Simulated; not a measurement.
```yaml
crystal:
  lattice:
    - [3.66292, 0.00000, 0.00000]
    - [-1.83146, 3.17218, 0.00000]
    - [0.00000, 0.00000, 18.14028]
  atoms:
    - { symbol: Na, position: [0.00000, 0.00000, 0.00000] }
    - { symbol: Na, position: [0.66667, 0.33333, 0.33333] }
    - { symbol: Na, position: [0.33333, 0.66667, 0.66667] }
    - { symbol: Gd, position: [0.33333, 0.66667, 0.16667] }
    - { symbol: Gd, position: [0.00000, 0.00000, 0.50000] }
    - { symbol: Gd, position: [0.66667, 0.33333, 0.83333] }
    - { symbol: S, position: [0.00000, 0.00000, 0.24332] }
    - { symbol: S, position: [0.66667, 0.33333, 0.57665] }
    - { symbol: S, position: [0.33333, 0.66667, 0.90999] }
    - { symbol: S, position: [0.66667, 0.33333, 0.09001] }
    - { symbol: S, position: [0.33333, 0.66667, 0.42335] }
    - { symbol: S, position: [0.00000, 0.00000, 0.75668] }
```

Space group R-3m; not relaxed (largest force 0.8 eV/Å); computed pressure about 16 GPa in this cell; computed without spin polarisation.

Theory: DFT, LDA, PAW with the program's default frozen-core files, scalar-relativistic.

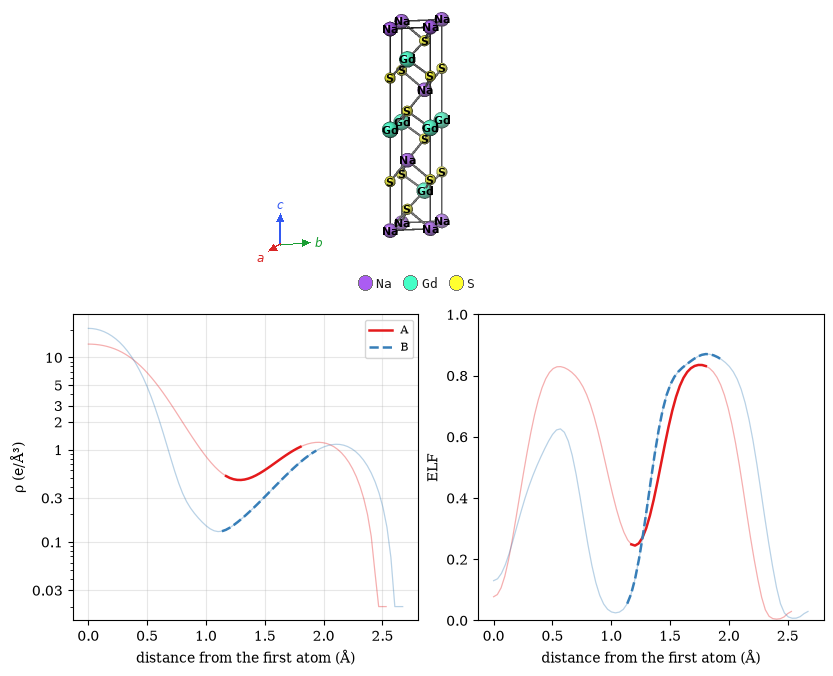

NaGdS$_{2}$. Valence pseudo-density and ELF along straight lines between neighbouring atoms. Thin, pale parts lie inside the atomic spheres. The structure is drawn too.

The density is the valence pseudo-density of a PAW calculation; it isn't the true density close to the nuclei.

**Which curve belongs to which contact (Gd–S and Na–S)? The first atom named is at distance zero.**

Curve A: Gd–S (2.53 Å): ρ at the midpoint is about 0.47 e/Å³; the ELF peaks at about 0.85 in the valence shell of S, 0.8 Å from its nucleus, and is about 0.25 at the midpoint; no shared electron pair shows on this line. Curve B: Na–S (2.67 Å): ρ at the midpoint is about 0.19 e/Å³; the ELF peaks at about 0.85 in the valence shell of S, 0.9 Å from its nucleus, and is about 0.45 at the midpoint.

Timing: the run behind this (4 atoms in its input) needed 3.8 s (wall time) on 2 threads of Arm Neoverse V2, with a peak memory of 0.38 GiB. The command was `dft run input.yaml --threads 2 --pin off --max-ram 6144MiB --backend cpu --events-out ev --progress --plain --runs-dir out`. The host was shared, and the program was a development build.
